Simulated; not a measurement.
**Energy of Ru along a strain of the cell**

System: Ru (P6₃/mmc, 2 atoms in the cell).
Method: DFT PBEsol, scalar-relativistic, plane waves, PAW, no spin polarisation.

The 7 runs differ only in the geometry, by a strain of the cell at fixed fractional positions. Against run 4, the strain is εzz = η. The structure derives from an entry of the Crystallography Open Database.

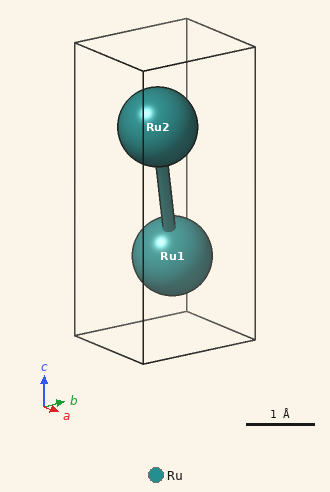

Figure 1. The structure of run 4 (ball-and-stick view of the cell of the calculation, seen slightly off an axis; atoms are numbered from 1 in the order of the input). An atom can appear more than once, as a periodic image.

### Input of run 4
```yaml
crystal:
  lattice:
    - [2.6895239993, 0.0, 0.0]
    - [-1.3447619996, 2.3291961075, 0.0]
    - [0.0, 0.0, 4.3794785813]
  atoms:
    - { symbol: Ru, position: [0.3333333333, 0.6666666667, 0.25] }
    - { symbol: Ru, position: [0.6666666667, 0.3333333333, 0.75] }
basis:
  ecutwfc: 420
kpoints:
  mp_grid: { grid: [24, 24, 14] }
hamiltonian:
  xc: pbesol
scf:
  occupations: { method: gaussian, width: 0.15 }
output:
  forces: true
  stress: true
  eigenvalues: true
```

Command:
```bash
dft run input.yaml --threads 1 --pin off --max-ram 2560MiB --backend cpu --events-out ev --progress --plain --runs-dir out
```

Run 5 differs from it as follows:
```diff
-    - [0.0, 0.0, 4.3794785813]
+    - [0.0, 0.0, 4.4432573956]
```

### Results, with one run withheld

| run | strain parameter η (%) | free energy per atom, from the lowest run given (meV) | pressure (GPa) |
| --- | --- | --- | --- |
| 1 | −7.2816 | 57.32 | 19.61 |
| 2 | −5.8252 | 20.16 | 12.33 |
| 3 | −1.4563 | 0.00 | −5.01 |
| 4 | 0.0000 | 18.44 | −9.51 |
| 5 | 1.4563 | ? | ? |
| 6 | 2.1845 | 65.02 | −15.26 |
| 7 | 2.9126 | 84.99 | −16.93 |

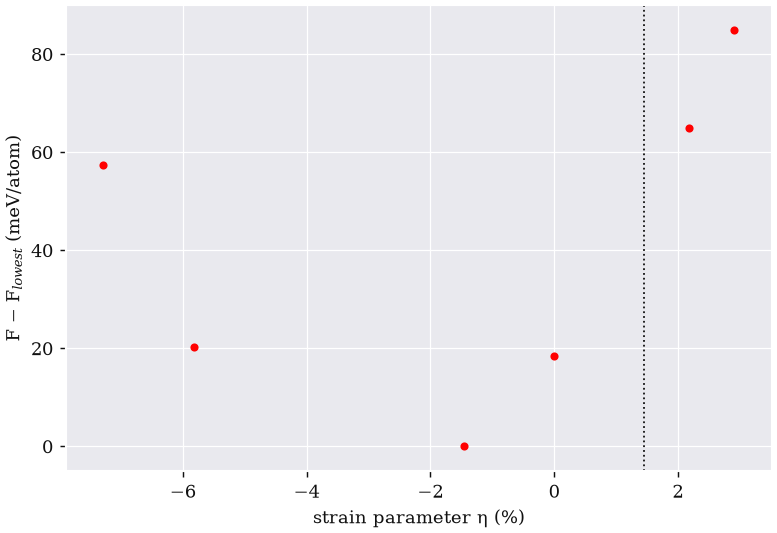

Figure 2. Free energy per atom of the runs given; the dotted line marks run 5.

Estimate the energy of run 5 from the others.

A cubic polynomial in the coordinate, fitted to the 6 runs given, misses them by at most 0.10 meV per atom. With x = η + 1.5777, it reads F = −1.1446 + 8.2432 x + 2.7886 x² − 0.079317 x³ (meV per atom). At run 5 it gives 47.32 meV per atom, and the run itself gives 47.18. The fit has its minimum at η = −2.9727 %.

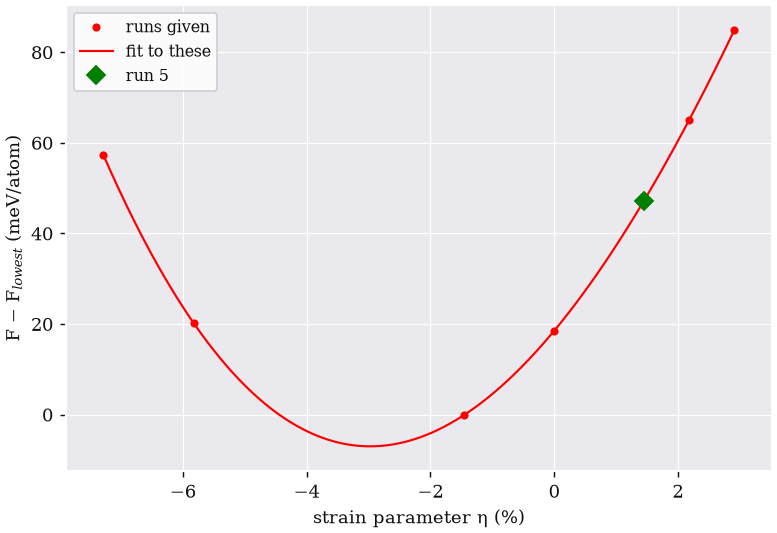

Figure 3. The fit and the withheld run.

### Output, shortened to warnings, some set-up lines, iterations and results (run 5)
```
Basis set: ecut = 420 eV, 549 PW (Γ), exchange–correlation on 36×36×60 points (8 copies of the dense FFT grid, shifted against one another)
Symmetry: 24 space group operations
k-points: 488 of 8064
Initial density: superposition of atomic densities (neutral atoms: chi_scale 0, normalization atom), corrected by the library's trained network
[...]
SCF iter   1: F=—  HF=-11632.911401 eV  |F-HF|=—  |Δ(HF+E_count)|=         —  Δρ=1.04e-2  dr2=1.89e-2  ethr=1.77e-3  ⟨swp⟩=4.9  Hψ=38140  notcnv=0
SCF iter   2: F=—  HF=-11632.908614 eV  |F-HF|=—  |Δ(HF+E_count)|=   2.79e-3  Δρ=5.35e-3  dr2=4.66e-3  ethr=5.91e-5  ⟨swp⟩=2.6  Hψ=17225  notcnv=0
SCF iter   3: F=—  HF=-11632.907723 eV  |F-HF|=—  |Δ(HF+E_count)|=   8.91e-4  Δρ=3.46e-4  dr2=1.11e-5  ethr=1.46e-5  ⟨swp⟩=2.1  Hψ=13786  notcnv=0
SCF iter   4: F=—  HF=-11632.907719 eV  |F-HF|=—  |Δ(HF+E_count)|=   3.26e-6  Δρ=7.39e-5  dr2=9.78e-7  ethr=3.47e-8  ⟨swp⟩=2.0  Hψ=17586  notcnv=0
SCF iter   5: F=-11632.907719 eV  HF=-11632.907719 eV  |F-HF|=9.98e-9  |Δ(HF+E_count)|=   7.65e-8  Δρ=1.21e-5  dr2=1.80e-8  ethr=3.06e-9  ⟨swp⟩=2.0  Hψ=15850  notcnv=0
SCF iter   6: F=-11632.907719 eV  HF=-11632.907719 eV  |F-HF|=1.04e-9  |Δ(HF+E_count)|=   5.73e-9  Δρ=3.55e-6  dr2=1.80e-9  ethr=5.61e-11  ⟨swp⟩=2.6  Hψ=35905  notcnv=0
SCF 1 converged in 6 iterations: F = -11632.907719 eV  dr2 = 1.80e-9
SCF converged after 6 iterations
Free energy (F): -11632.907719 eV
Harris-Foulkes:  -11632.907719 eV  (|F-HF|=1.04e-9)
Internal energy: -11632.887784 eV  (E = F + TS)
E sigma→0 (E₀):  -11632.897752 eV
Entropy (-TS):   -0.019935 eV (-9.968 meV/atom)
Fermi energy:    22.676579 eV
--- Per-component energies (eV) ---
  E_band       = -130.285381
  E_kinetic    = 1025.712110
  E_local      = -2566.327975  (includes V_loc(G=0)·N_el)
  E_nonlocal   = 689.137130
  E_hartree    = 820.956003
  E_xc         = -378.176211
  E_vxc        = -476.335779  (∫ρ·V_xc dr)
  E_paw        = -6798.568514  (= ΣΔE_a)
  E_vpaw       = -444.384166  (= ΣTr[D̂ρ^β])
  E_aug_tail   = -0.000406  (compensation charges beyond the density's cutoff)
  E_ewald      = -4426.126513
  E_core_change = 0.506592  (= ΣΔE_core)
  E_smearing   = -0.019935  (= −TS)
  E_closure    = 0.000000  (closes the sum)
  Σ components = -11632.907719   (vs F -11632.907719, Δ=0.00e0)
--- Forces (eV/Å), atoms counted from 1 ---
  atom   1  Ru    -0.00000000    -0.00000000    -0.00000000
  atom   2  Ru     0.00000000     0.00000000     0.00000000
  max |Σ_I F_I| component: 3.70e-17 eV/Å
--- Stress (GPa, compression-positive) ---
       -6.784046       0.000000       0.000000
        0.000000      -6.784046      -0.000000
        0.000000      -0.000000     -26.840951
  P = ⅓ Tr σ = -13.4697 GPa (-134.697 kbar)
```

Time and hardware: 7 timed runs behind this (PBEsol single point; inputs of 2 atoms) took 12 to 13 s of wall time each (median 12 s), on one thread of Arm Neoverse V1. The hosts were shared, so the times are rough. The program was a development build.
